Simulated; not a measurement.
**Run report: NbRh, geometry relaxation (part 2 of 2)**

NbRh (Pmma, 4 atoms in the cell); DFT r2SCAN, scalar-relativistic, plane waves, PAW, no spin polarisation; cutoff 500 eV, 10×14×10 k-mesh, Gaussian smearing of 0.1 eV. The structure derives from an entry of the Crystallography Open Database. It belongs to a series of runs on one base structure; here: volume × 1.03, shape and atoms relaxed.

Geometry of the input (Å; fractional positions):
```
4.6173  0.0000  0.0000
0.0000  2.8410  0.0000
0.0000  0.0000  4.9391
Nb 0.2500  0.0000  0.1993
Nb 0.7500  0.0000  0.8007
Rh 0.2500  0.5000  0.6886
Rh 0.7500  0.5000  0.3114
```

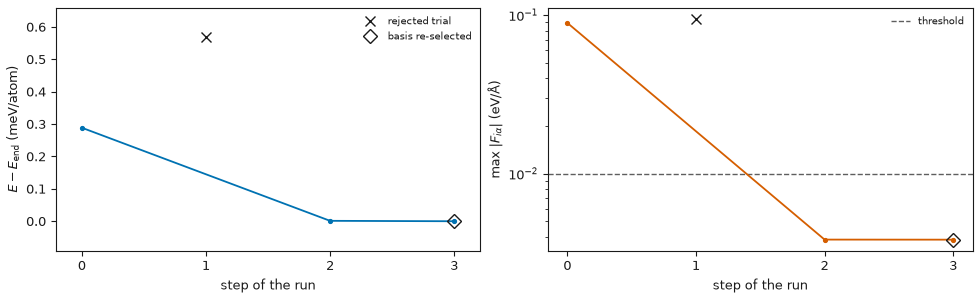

Fig. 1: Progress of the relaxation, step by step (the first geometry is step 0 here and step 1 in the log). The largest moves relative to the cell, 0.012 Å, are those of Nb1 and Nb2. Largest moves by element: Nb 0.012 Å, Rh 0.003 Å. Among the contacts that change: Nb1–Nb2 3.034 → 3.051 Å, Nb1–Rh3 2.895 → 2.903 Å, Rh3–Rh4 2.966 → 2.972 Å. The space group stays Pmma (No. 51). After 2 geometry steps the energy has fallen by 0.3 meV per atom. Largest force component: 0.089 eV/Å at the start, 0.0038 eV/Å at the end. The pressure goes from −6.52 to −6.33 GPa. The line search rejected the trial step at point 1 (counted from 0) and went back. A last SCF at the same geometry on a re-selected plane-wave basis shifts the energy by next to nothing (0.0 meV per atom). (Atoms are counted from 1 in the order of the input.)

```
basis re-selected at this cell: Δ(F+E_penalty+E_count) = -4.485e-6 eV, ΔP = -0.000 GPa vs the last step (what re-selecting the basis moved, of the pressure what is left beyond the Pulay correction that the steps carried, after the strain that the cell walked since its last selection, with what the two solves' SCF thresholds leave and, on support functions, any second-order correction that the steps lacked; it is no measure of the basis error at this ecutwfc). This SCF's stress stands 1.72e-2 GPa from its target on what of the cell is left free (relax.cell.stress_tol is 1.00e-1 GPa) and its largest allowed force component is 3.84e-3 eV/Å (relax.f_tol is 1.00e-2 eV/Å): within both
SCF converged after 5 iterations
Free energy (F): -21959.483017 eV
Harris-Foulkes:  -21959.483017 eV  (|F-HF|=5.46e-11)
Internal energy: -21959.463066 eV  (E = F + TS)
E sigma→0 (E₀):  -21959.473042 eV
Entropy (-TS):   -0.019951 eV (-4.988 meV/atom)
Fermi energy:    19.502099 eV
--- Per-component energies (eV) ---
  E_band       = -422.487721
  E_kinetic    = 1930.685655
  E_local      = -4943.583647  (includes V_loc(G=0)·N_el)
  E_nonlocal   = 946.277367
  E_hartree    = 1719.029298
  E_xc         = -772.810708
  E_vxc        = -1102.120005  (∫ρ·V_xc dr)
  E_paw        = -13387.791557  (= ΣΔE_a)
  E_vpaw       = -764.535230  (= ΣTr[D̂ρ^β])
  E_aug_tail   = 0.001267  (compensation charges beyond the density's cutoff)
  E_vtau       = 72.728221  (kinetic-family band-sum trace: ∫τ·v_τ [+ j·A + Jᵃ·Aᵃ] dr)
  E_ewald      = -7450.145960
  E_core_change = -1.124780  (= ΣΔE_core)
  E_smearing   = -0.019951  (= −TS)
  E_closure    = 0.000000  (closes the sum)
  Σ components = -21959.483017   (vs F -21959.483017, Δ=0.00e0)
--- Forces (eV/Å), atoms counted from 1 ---
  atom   1  Nb    -0.00000000     0.00000000     0.00247644
  atom   2  Nb     0.00000000    -0.00000000    -0.00247644
  atom   3  Rh     0.00000000    -0.00000000    -0.00383562
  atom   4  Rh    -0.00000000     0.00000000     0.00383562
  max |Σ_I F_I| component: 0.00e0 eV/Å
--- Stress (GPa, compression-positive) ---
       -6.328670      -0.000000       0.000000
       -0.000000      -6.316021      -0.000000
        0.000000      -0.000000      -6.348190
  P = ⅓ Tr σ = -6.3310 GPa (-63.310 kbar)
--- Band table (eV; the first three rows and the last of 288) ---
  k-point 0: bands = ["-61.2632", "-61.2513", "-37.4543", "-37.3979", "-28.4274", "-28.3724", "-28.3364", "-28.3139", "-28.2132", "-28.1993", "-12.9381", "-12.9116", "-12.6778", "-12.6355", "-12.1709", "-12.1266", "12.1478", "14.1929", "14.3259", "14.4121", "14.6002", "16.8292", "17.0002", "17.2840", "17.8198", "17.9162", "17.9892", "18.1365", "18.8640", "19.1943", "19.2479", "20.2573", "20.6263", "22.1840", "23.0982", "23.1992"]
  k-point 1: bands = ["-61.2631", "-61.2513", "-37.4542", "-37.3982", "-28.4271", "-28.3715", "-28.3367", "-28.3137", "-28.2131", "-28.1993", "-12.9366", "-12.9106", "-12.6831", "-12.6371", "-12.1710", "-12.1268", "12.2368", "14.2457", "14.3603", "14.4760", "14.6112", "16.8117", "17.0168", "17.3331", "17.7781", "17.8968", "18.0202", "18.0355", "18.8324", "19.0951", "19.1567", "20.2013", "20.3985", "22.5980", "22.9908", "23.1767"]
  k-point 2: bands = ["-61.2630", "-61.2514", "-37.4541", "-37.3990", "-28.4263", "-28.3691", "-28.3375", "-28.3130", "-28.2129", "-28.1995", "-12.9328", "-12.9077", "-12.6973", "-12.6415", "-12.1713", "-12.1273", "12.4952", "14.3568", "14.4724", "14.6457", "14.6646", "16.7388", "17.0642", "17.4714", "17.6797", "17.7201", "17.8419", "18.1020", "18.6814", "18.7905", "19.0515", "19.9592", "20.2190", "22.3923", "22.7006", "22.9973"]
  k-point 287: bands = ["-61.2362", "-61.2362", "-37.3037", "-37.3037", "-28.4524", "-28.4524", "-28.3834", "-28.3834", "-28.2878", "-28.2878", "-13.1548", "-13.1548", "-12.8306", "-12.8306", "-12.5279", "-12.5279", "14.2122", "14.2122", "14.2747", "14.2747", "15.5208", "15.5208", "15.6140", "15.6140", "18.3673", "18.3673", "20.3334", "20.3334", "20.7228", "20.7228", "21.3206", "21.3206", "21.4178", "21.4178", "23.0777", "23.0777"]
--- Relaxed structure (3 steps of the walk, 2 accepted, 1 SCFs on fresh bases) ---
  F+E_penalty+E_count = -21959.48301698 eV   max|allowed force component| = 3.836e-3 eV/Å   (the final SCF, on the basis selected at the relaxed cell)
  cell:  # Å, volume = 64.7885 Å³
    - [4.618989501483219, -1.1291818644167587e-32, -2.513335296987061e-19]
    - [-6.947724033798826e-33, 2.8381715323746923, 1.0898390641253061e-33]
    - [-2.688512543550532e-19, 1.894721319748267e-33, 4.9421110751404465]
  atoms:
    - { symbol: Nb, position: [0.25, 1.3558319932541442e-34, 0.2016523312074846] }
    - { symbol: Nb, position: [0.7500000000000001, -1.3558319932541324e-34, 0.7983476687925155] }
    - { symbol: Rh, position: [0.25, 0.49999999999999994, 0.6892319454440892] }
    - { symbol: Rh, position: [0.7500000000000001, 0.49999999999999994, 0.31076805455591094] }
```

## Trajectory as extended XYZ (Å, eV, eV/Å), 4 frames, from step=1 to step=4
```
4
Lattice="4.6173 0.0000 0.0000 0.0000 2.8410 0.0000 0.0000 0.0000 4.9391" Properties=species:S:1:pos:R:3:forces:R:3 step=1 energy=-21959.48186 pressure_GPa=-6.52
Nb    1.1543    0.0000    0.9844    0.0000   0.0000   0.0894
Nb    3.4630    0.0000    3.9547    0.0000   0.0000  -0.0894
Rh    1.1543    1.4205    3.4008    0.0000   0.0000   0.0078
Rh    3.4630    1.4205    1.5383    0.0000   0.0000  -0.0078
4
Lattice="4.6202 0.0000 0.0000 0.0000 2.8350 0.0000 0.0000 0.0000 4.9464" Properties=species:S:1:pos:R:3:forces:R:3 step=2 energy=-21959.48074 pressure_GPa=-6.07 accepted=F
Nb    1.1550    0.0000    1.0119    0.0000   0.0000  -0.0952
Nb    3.4651    0.0000    3.9345    0.0000   0.0000   0.0952
Rh    1.1550    1.4175    3.4189    0.0000   0.0000  -0.0750
Rh    3.4651    1.4175    1.5275    0.0000   0.0000   0.0750
4
Lattice="4.6190 0.0000 0.0000 0.0000 2.8382 0.0000 0.0000 0.0000 4.9421" Properties=species:S:1:pos:R:3:forces:R:3 step=3 energy=-21959.48301 pressure_GPa=-6.33
Nb    1.1547    0.0000    0.9966    0.0000   0.0000   0.0025
Nb    3.4642    0.0000    3.9455    0.0000   0.0000  -0.0025
Rh    1.1547    1.4191    3.4063    0.0000   0.0000  -0.0038
Rh    3.4642    1.4191    1.5358    0.0000   0.0000   0.0038
4
Lattice="4.6190 0.0000 0.0000 0.0000 2.8382 0.0000 0.0000 0.0000 4.9421" Properties=species:S:1:pos:R:3:forces:R:3 step=4 energy=-21959.48302 pressure_GPa=-6.33
Nb    1.1547    0.0000    0.9966    0.0000   0.0000   0.0025
Nb    3.4642    0.0000    3.9455    0.0000   0.0000  -0.0025
Rh    1.1547    1.4191    3.4063    0.0000   0.0000  -0.0038
Rh    3.4642    1.4191    1.5358    0.0000   0.0000   0.0038
```

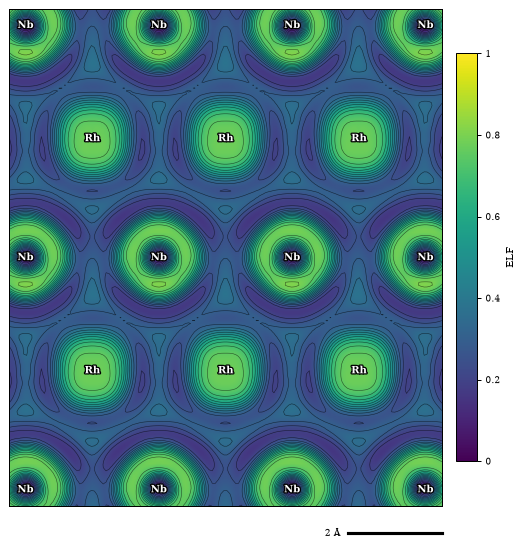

Fig. 2: ELF on the (100) plane of the conventional cell. The section cuts through Nb and Rh sites. Rh–Rh (2.84 Å): the ELF is about 0.35 at the midpoint (no localised pair between them). Nb–Nb (2.84 Å): the ELF is about 0.30 at the midpoint (no shared electron pair). Nb–Rh (2.90 Å): the ELF is about 0.30 at the midpoint (no shared electron pair). The strong features right at Nb and Rh lie inside the PAW spheres (semicore, d or f shells) and say nothing about bonding. Core electrons are frozen (PAW), so the fields are smoothed inside the atomic spheres.

## Key numbers

| quantity | value |
| --- | --- |
| outcome | converged |
| space group (tolerance 0.01 Å) | Pmma (51) |
| electrons treated | 60 |
| free energy | −21959.4830 eV |
| Fermi energy | 19.502 eV |
| gap on the k-point mesh | none (metallic) |
| pressure | −6.33 GPa |
| final volume | 64.79 Å³ |
| largest force (length of the vector) at the end | 0.004 eV/Å |
| final cell | a = 4.619 Å, b = 2.838 Å, c = 4.942 Å, α = 90.00°, β = 90.00°, γ = 90.00° |
| hardware | 1 thread of Arm Neoverse V1, 24 GiB of memory available, shared host |
| wall time | 6.5 min |
| peak memory | 0.97 GiB |

## Notes

The cell is under a tension of 6.3 GPa at this level, so it is not at its equilibrium volume.
